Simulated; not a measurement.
# Calculations on Na8Br4Cl3

Part 1: Relaxation

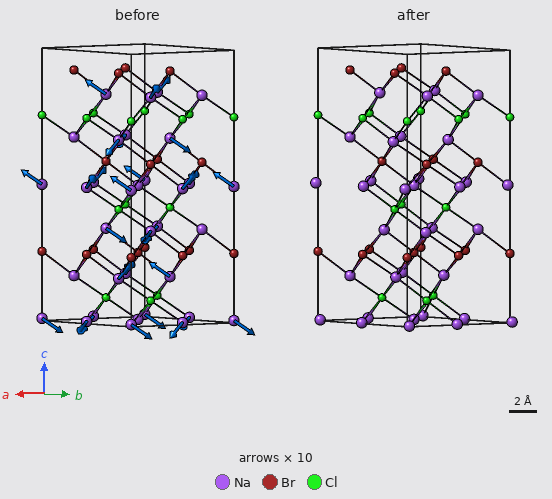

The structure of a defect cell of composition Na$_{8}$Br$_{4}$Cl$_{3}$ (cell charge +1) before (left) and after (right) a relaxation, at one scale. The blue arrows give the displacements, 10 times their true length.

The picture is a ball-and-stick view of the conventional cell (3 times the calculation's cell) (origin shifted), seen from a free direction. Lengths and directions refer to the drawn axes.

Case: Cl vacancy, atoms relaxed.

Level of theory: DFT PBE, scalar-relativistic, plane waves, PAW. (plane-wave cutoff 420 eV; k-point mesh 3 × 3 × 4; occupations gaussian; smearing width 0.05 eV; no spin polarisation; atoms relaxed in a fixed cell; force threshold 0.02 eV/Å; at most 50 steps)

> Describe what moved and what it gained.

After 1 accepted move (2 points after the start) the energy has fallen by 0.392 eV per cell of the calculation. The largest force component goes from 0.55 to 0.015 eV/Å. 1 step only repeated the SCF at the same geometry. The largest moves, 0.20 Å, are those of Na atoms. Br and Cl stay in place. The cell stays as it was. Near-neighbour distances that change, for instance: Br–Na 2.984 → 2.789 Å, Br–Na 2.984 → 2.990 Å. Among the angles between lasting bonds that change: Na–Cl–Na 88.1° → 95.9°, Na–Cl–Na 91.9° → 84.1°, Na–Br–Na 91.9° → 84.5°.

Limits of the set-up: the periodic images lie only 8.3 Å apart, so the values are limited by the cell's size; the cell is charged, on a uniform background, and energies carry no finite-size correction.

Part 2: Relaxation

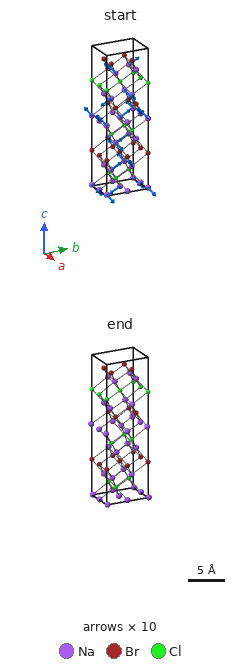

The structure of a defect cell of composition Na$_{8}$Br$_{4}$Cl$_{3}$ (cell charge +1) before (top) and after (bottom) a relaxation, at one scale. The blue arrows give the displacements, magnified 10 times.

The picture is a ball-and-stick view of the conventional cell (3 times the calculation's cell) (origin shifted), seen slightly off an axis. Lengths and directions refer to the drawn axes.

The calculation used DFT PBE, scalar-relativistic, plane waves, PAW; settings changed.

The input:
```yaml
crystal:
  lattice:
    - [-8.2961773305, 0.0, 0.0]
    - [-4.1480886652, -7.1847003225, 0.0]
    - [-4.1480886652, -2.3949001075, 6.7805695651]
  atoms:
    - { symbol: Na, position: [0.2458259062, 0.2458259062, 0.7625222814] }
    - { symbol: Na, position: [0.7458259062, 0.2458259062, 0.7625222814] }
    - { symbol: Na, position: [0.2458259062, 0.7458259062, 0.7625222814] }
    - { symbol: Na, position: [0.7458259062, 0.7458259062, 0.7625222814] }
    - { symbol: Na, position: [0.7541740938, 0.7541740938, 0.2374777186] }
    - { symbol: Na, position: [0.2541740938, 0.7541740938, 0.2374777186] }
    - { symbol: Na, position: [0.7541740938, 0.2541740938, 0.2374777186] }
    - { symbol: Na, position: [0.2541740938, 0.2541740938, 0.2374777186] }
    - { symbol: Br, position: [0.0, 0.0, 0.5] }
    - { symbol: Br, position: [0.5, 1.0, 0.5] }
    - { symbol: Br, position: [1.0, 0.5, 0.5] }
    - { symbol: Br, position: [0.5, 0.5, 0.5] }
    - { symbol: Cl, position: [0.0, 0.5, 0.0] }
    - { symbol: Cl, position: [0.5, 0.0, 0.0] }
    - { symbol: Cl, position: [0.0, 0.0, 0.0] }
total_charge: 1
basis:
  ecutwfc: 420
kpoints:
  mp_grid: { grid: [3, 3, 4] }
hamiltonian:
  xc: pbe
scf:
  occupations: { method: gaussian, width: 0.05 }
  mixing: { preconditioner: ldos }
output:
  forces: true
  eigenvalues: true
  stress: true
relax:
  adjacent_minimum: "off"
  f_tol: 0.02
  max_steps: 50
```

Launched with:
```bash
dft run input.yaml --threads 4 --pin off --max-ram 9216MiB --backend cpu --events-out ev --progress --plain --runs-dir out
```

### Summarise the run.

The energy falls by 0.392 eV per cell of the calculation in 1 accepted move (2 points after the start). Largest force component: 0.55 eV/Å at the start, 0.015 eV/Å at the end. 1 step only repeated the SCF at the same geometry. The largest moves, 0.20 Å, are those of Na2, Na3, Na4, Na6, Na7 and Na8. Na7 goes roughly along [−3 −1 1]. Br and Cl stay in place. The cell doesn't change. Near-neighbour distances that change, for instance: Na2–Br9 2.984 → 2.789 Å, Na2–Br11 2.984 → 2.990 Å. Among the angles between lasting bonds that change: Na2–Cl15–Na7 88.1° → 95.9°, Na2–Cl15–Na3 91.9° → 84.1°, Na2–Br11–Na8 91.9° → 84.5°. The run took 6.3 s on 4 threads of AMD EPYC 9R45 (Zen 5), with other jobs on the host, peak memory 1.2 GiB.

Limits of the set-up: the periodic images lie only 8.3 Å apart, so the values are limited by the cell's size; the cell is charged, on a uniform background, and energies carry no finite-size correction.

Part 3: Path

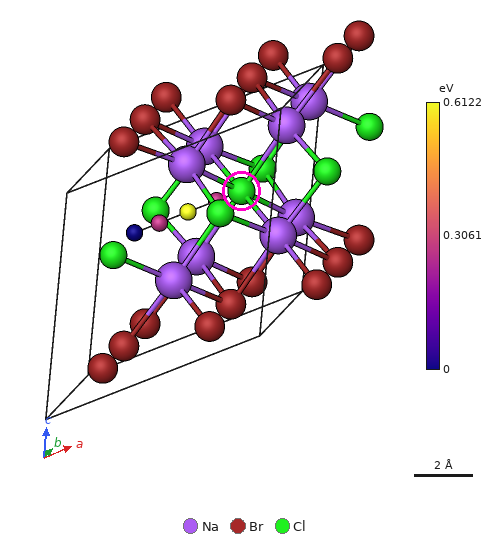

A search for the minimum-energy path of a defect cell of composition Na8Br4Cl3 (cell charge +1) with a Cl vacancy (15 atoms in the cell) by the nudged elastic band. Images are numbered from 0 (start) to 4 (end). The start is drawn whole; smaller spheres mark the moving atoms (Cl) in the later images, joined by lines and coloured by the energy of the image relative to the start. A ball-and-stick model of the reduced simulation cell (origin moved), seen slightly off an axis. The moving atom is ringed, with any periodic copies. Lengths and directions refer to the drawn axes. Bonds to atoms that aren't drawn are left out.

All numbers below come from DFT PBE, scalar-relativistic, plane waves, PAW. Run with plane-wave cutoff 420 eV; k-point mesh 3 × 3 × 4; Gaussian smearing 0.05 eV; 3 movable images; no climbing image; force threshold 0.05 eV/Å; iteration limit 5.

Describe the path and its energy.

It is a vacancy jump: a nearby atom moves into the empty site and leaves its own site empty. A Cl atom travels furthest, 4.15 Å from end to end, along −a, on a straight line. At the highest image its nearest neighbour (Na) is 2.49 Å away, against 2.89 Å at the start, and the surrounding atoms stand up to 0.35 Å off the mean of their end positions. The barrier is about 0.61 eV in both directions, with image 2 at the top; the ends have the same energy. The band converged in 5 iterations. The largest component of the band force went from 2.5 to 0.037 eV/Å. No image climbed, so the highest image needn't lie on the saddle point, and the true maximum along this path can be higher.

Limits of the set-up: the periodic images lie only 8.3 Å apart, so the values are limited by the cell's size; the cell is charged, on a uniform background, and energies carry no finite-size correction.

The run took 69 s on 4 threads of AMD EPYC 9R45 (Zen 5), with other jobs on the host, peak memory 2.4 GiB.
